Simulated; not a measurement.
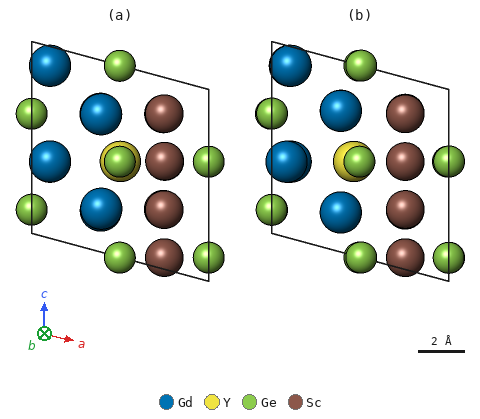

The structure of a defect cell of composition Gd$_{8}$YSc$_{8}$Ge$_{7}$ before (left) and after (right) a relaxation, at one scale.

Style: spheres-only. Shown: the cell of the calculation (origin shifted), along the b axis.

Atoms near the defect were shaken at random by about 0.03 Å in each direction, so part of the fall in energy undoes that.

These are results of DFT PBE, scalar-relativistic, plane waves, PAW, not measurements.

Input
```yaml
crystal:
  lattice:
    - [-2.1302336655, 2.1302336655, -7.864363467]
    - [8.5209346618, 0.0, 0.0]
    - [0.0, -8.5209346618, 0.0]
  atoms:
    - { symbol: Gd, position: [0.6414837877, 0.164216229, 0.155882166], spin: 7.93 }
    - { symbol: Gd, position: [0.6442329075, 0.6602159501, 0.1659657214], spin: 7.93 }
    - { symbol: Gd, position: [0.6401601576, 0.1601713495, 0.6598333984], spin: 7.93 }
    - { symbol: Gd, position: [0.6434268252, 0.6591309218, 0.6582818414], spin: 7.93 }
    - { symbol: Gd, position: [0.3547537787, 0.3386884447, 0.3386884447], spin: 7.93 }
    - { symbol: Gd, position: [0.3548974703, 0.8433184292, 0.3397913841], spin: 7.93 }
    - { symbol: Gd, position: [0.3547537787, 0.3386884447, 0.8386884447], spin: 7.93 }
    - { symbol: Gd, position: [0.3547537787, 0.8386884447, 0.8386884447], spin: 7.93 }
    - { symbol: "Y", position: [0.7518112682, 0.9407671337, 0.4393440413] }
    - { symbol: Ge, position: [0.7488880442, 0.437222011, 0.437222011] }
    - { symbol: Ge, position: [0.7488880442, 0.937222011, 0.937222011] }
    - { symbol: Ge, position: [0.7488880442, 0.437222011, 0.937222011] }
    - { symbol: Ge, position: [0.2511119558, 0.062777989, 0.062777989] }
    - { symbol: Ge, position: [0.2511119558, 0.562777989, 0.062777989] }
    - { symbol: Ge, position: [0.2511119558, 0.062777989, 0.562777989] }
    - { symbol: Ge, position: [0.2511119558, 0.562777989, 0.562777989] }
    - { symbol: Sc, position: [-0.005962364, -0.0051890764, 0.2507470016], spin: 0.2 }
    - { symbol: Sc, position: [0.0, 0.5, 0.25], spin: 0.2 }
    - { symbol: Sc, position: [-0.0043842848, 0.0033042081, 0.7481261411], spin: 0.2 }
    - { symbol: Sc, position: [0.0, 0.5, 0.75], spin: 0.2 }
    - { symbol: Sc, position: [0.0, 0.75, 0.0], spin: 0.2 }
    - { symbol: Sc, position: [0.0, 0.25, 0.0], spin: 0.2 }
    - { symbol: Sc, position: [0.0013360993, 0.7472458836, 0.50318577], spin: 0.2 }
    - { symbol: Sc, position: [0.0028220485, 0.2469520126, 0.5019876405], spin: 0.2 }
basis:
  ecutwfc: 420
  xc_grid: 2
kpoints:
  mp_grid: { grid: [3, 3, 3], shift: [0.0, 0.0, 0.0] }
hamiltonian:
  xc: pbe
scf:
  occupations: { method: gaussian, width: 0.05 }
  lower_state_search: "off"
output:
  forces: true
  stress: false
  eigenvalues: true
  populations: true
  write_density: true
  write_potential: true
  elf: true
  volumetric_format: npy
magnetization:
  spin_polarized: true
relax:
  adjacent_minimum: "off"
  f_tol: 0.03
  max_steps: 40
```

Command:
```bash
dft run input.yaml --threads 8 --pin off --max-ram 14336MiB --backend cpu --events-out ev --progress --plain --runs-dir out
```

**Summarise the run.**

The largest move is that of Y9, 0.30 Å along [−3 −1 −1]. By element the largest moves are Y 0.30 Å, Gd 0.20 Å, Sc 0.10 Å, Ge 0.06 Å. The cell doesn't change. Some distances before and after: Y9–Sc17 2.853 → 3.150 Å, Y9–Sc19 2.852 → 3.144 Å, Y9–Sc24 2.863 → 3.146 Å, Y9–Ge15 3.927 → 4.189 Å. Among the angles between lasting bonds that change: Y9–Gd2–Ge14 106.1° → 97.1°, Y9–Gd1–Ge13 104.9° → 97.0°, Ge13–Gd6–Ge16 149.7° → 155.9°. The energy falls by 0.622 eV per cell of the calculation in 4 geometry steps. Largest force component: 1.4 eV/Å at the start, 0.027 eV/Å at the end. Cost: 17 min on 8 threads of Arm Neoverse V1, on a shared host, peak memory 6.7 GiB.

Limits of the set-up: the periodic images lie only 8.4 Å apart, so the values are limited by the cell's size.
